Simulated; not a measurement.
BaAlGe: several calculations on one system

### Relaxation

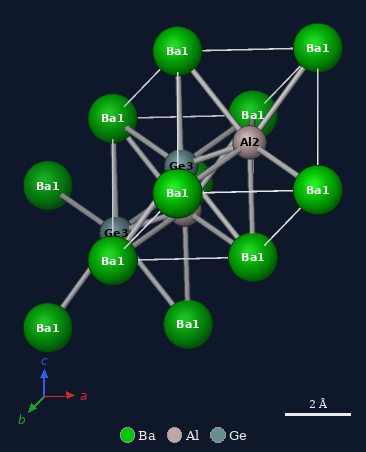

Starting structure of a crystal of BaAlGe (set up in P-6m2). The picture is a ball-and-stick view of the cell of the calculation, repeated 1 × 2 × 1 with one cell outlined, seen from a free direction.

Method: DFT PBE, scalar-relativistic, plane waves, PAW.

Input file:
```yaml
crystal:
  lattice:
    - [4.3526167746, 0.0, 0.0]
    - [-2.1763083873, 3.7694766997, 0.0]
    - [0.0, 0.0, 5.2277673]
  atoms:
    - { symbol: Ba, position: [0.0, 0.0, 0.0] }
    - { symbol: Al, position: [0.66666667, 0.33333333, 0.5] }
    - { symbol: Ge, position: [0.33333333, 0.66666667, 0.5] }
basis:
  ecutwfc: 420
kpoints:
  mp_grid: { grid: [12, 12, 8] }
hamiltonian:
  xc: pbe
scf:
  occupations: { method: gaussian, width: 0.1 }
output:
  forces: true
  stress: true
  eigenvalues: true
relax:
  adjacent_minimum: "off"
  f_tol: 0.005
  max_steps: 80
  cell: { stress_tol: 0.05 }
```

Question: Where does the relaxation end?

Answer: No atom moves by more than 0.005 Å relative to the cell. The volume changes by +0.3 %, with a = b 4.353 → 4.382 Å (+0.7 %), c 5.228 → 5.174 Å (−1.0 %). Among the contacts that change: Al2–Ge3 2.513 → 2.530 Å, Ba1–Ge3 3.626 → 3.618 Å, Ba1–Al2 3.626 → 3.618 Å. The space group stays P-6m2 (No. 187). The energy falls by 1.2 meV per atom in 2 accepted moves (3 points after the start). All forces vanish by symmetry, so only the cell relaxes. The pressure goes from 0.32 to 0.01 GPa. At 1 point the geometry stayed and the basis and grid were re-selected for the new cell (energy shift of less than 0.05 meV per atom at most each time).

The end point in the same view:

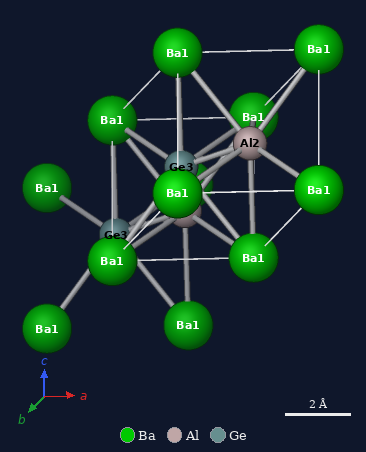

### A change

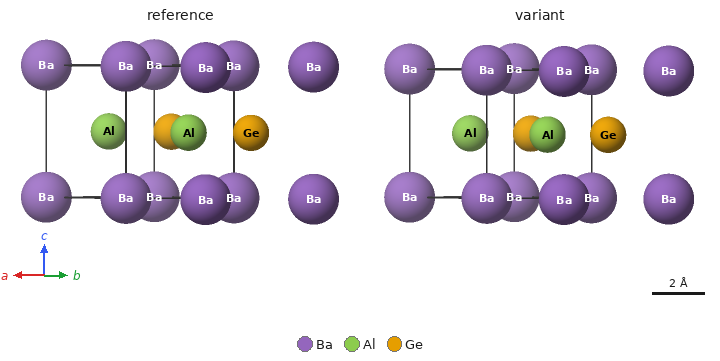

Left: a crystal of BaAlGe (set up in P-6m2). Right: the same structure after one change, at the same scale. A spheres-only model of the cell of the calculation, repeated 1 × 2 × 1 with one cell outlined, seen from a free direction.

Level of theory: DFT PBE, scalar-relativistic, plane waves, PAW. (plane-wave cutoff 420 eV; k-point mesh 12 × 12 × 8; occupations gaussian; smearing width 0.1 eV; no spin polarisation)

Question: What distinguishes the right structure from the left one?

Answer: Equal strain along all axes, −3.0 %, is applied. Symmetry leaves the atoms no freedom, so this is a single point.

Question: And its effect?

Answer: It costs 36.3 meV per atom. The pressure goes from 0.0 to 5.0 GPa. The principal stresses (compression positive) are 4.0 GPa along c and 5.6 GPa across it. All forces vanish by symmetry. Some distances before and after: Al–Ba 3.618 → 3.510 Å, Ba–Ge 3.618 → 3.510 Å, Al–Ge 2.530 → 2.454 Å. The space group stays P-6m2 (No. 187).

### Series

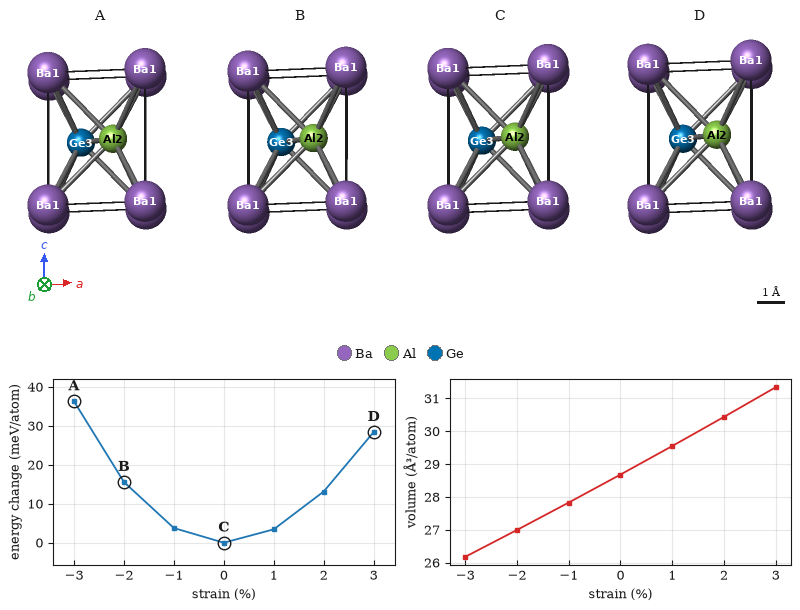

Members of a series of calculations on a crystal of BaAlGe (set up in P-6m2), marked on the first curve. A ball-and-stick model of the cell of the calculation, seen from a free direction.

All numbers below come from an electronic-structure code, DFT PBE, scalar-relativistic, plane waves, PAW. Set-up: plane-wave cutoff 420 eV; k-point mesh 12 × 12 × 8; occupations gaussian; smearing width 0.1 eV; no spin polarisation.

**Which kind of strain is it, and how does the structure respond?**

Equal strain along all axes, cell held, atoms relaxed. A (strain −3.0 %): energy change 36.3 meV/atom, volume 26.18 Å³ per atom. B (strain −2.0 %): energy change 15.6 meV/atom, volume 27.00 Å³ per atom. C (strain 0.0 %): energy change 0.0 meV/atom, volume 28.68 Å³ per atom. D (strain 3.0 %): energy change 28.4 meV/atom, volume 31.34 Å³ per atom. The rest compares A with D. The volume changes by +19.7 %, with a = b 4.251 → 4.514 Å (+6.2 %), c 5.018 → 5.329 Å (+6.2 %). Among the bonded contacts that change: Ba–Ge 3.510 → 3.727 Å, Al–Ba 3.510 → 3.727 Å, Al–Ge 2.454 → 2.606 Å.

Wall times with 3 atoms in the input, where recorded: PBE single point (7 runs), 13 to 15 s each; PBE cell relaxation, 67 s. They ran on one thread (processor not recorded). Each time covers all that its run computed. The program was a development build.
